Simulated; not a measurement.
```cif
data_structure
_symmetry_space_group_name_H-M 'P 1'
_symmetry_Int_Tables_number 1
_cell_length_a 3.9061
_cell_length_b 3.9061
_cell_length_c 8.2838
_cell_angle_alpha 90.000
_cell_angle_beta 90.000
_cell_angle_gamma 90.000
_cell_volume 126.39
loop_
_atom_site_label
_atom_site_type_symbol
_atom_site_fract_x
_atom_site_fract_y
_atom_site_fract_z
_atom_site_occupancy
Bi1 Bi 0.00000 0.50000 0.15501 1
Bi2 Bi 0.50000 0.00000 0.84499 1
Br1 Br 0.00000 0.50000 0.64778 1
Br2 Br 0.50000 0.00000 0.35222 1
O1 O 0.00000 0.00000 0.00000 1
O2 O 0.50000 0.50000 0.00000 1
```

Space group P4/nmm; not relaxed (largest force 0.4 eV/Å).

Method: DFT PBEsol, scalar-relativistic, plane waves, PAW.

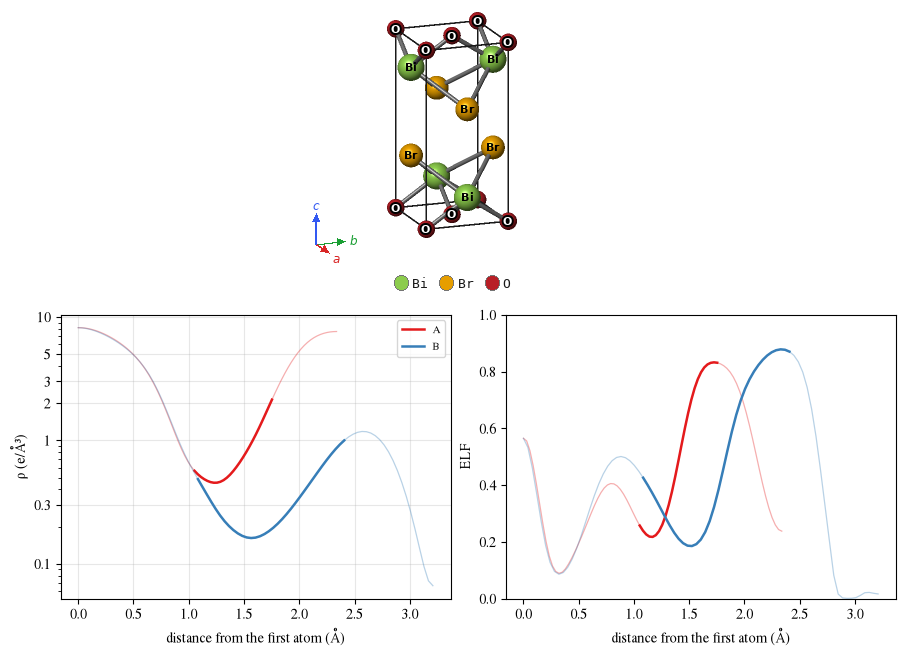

BiBrO. Valence electron density and ELF along straight lines between neighbouring atoms. Thin, pale parts lie inside the atomic spheres. The structure is drawn too.

The density is the valence pseudo-density of a PAW calculation; it isn't the true density close to the nuclei.

**Which curve belongs to which contact (Bi–Br and Bi–O)? The first atom named is at distance zero.**

Curve A: Bi–O (2.34 Å): ρ is about 0.47 e/Å³ halfway; the ELF peaks at about 0.85 in the valence shell of O, 0.6 Å from its nucleus, and drops to about 0.20 between the two atoms; no localised pair shows between them. Curve B: Bi–Br (3.21 Å): the density is about 0.16 e/Å³ at the midpoint; the ELF is about 0.20 at the midpoint.

Timing: the PBEsol single point behind this (6 atoms in its input) needed 8.9 s (wall time) on 2 threads of Arm Neoverse V1, with a peak memory of 0.47 GiB. The command was `dft run input.yaml --threads 2 --pin off --max-ram 5120MiB --backend cpu --events-out ev --progress --plain --runs-dir out`. The host was shared, so the time is rough. The program was a development build.
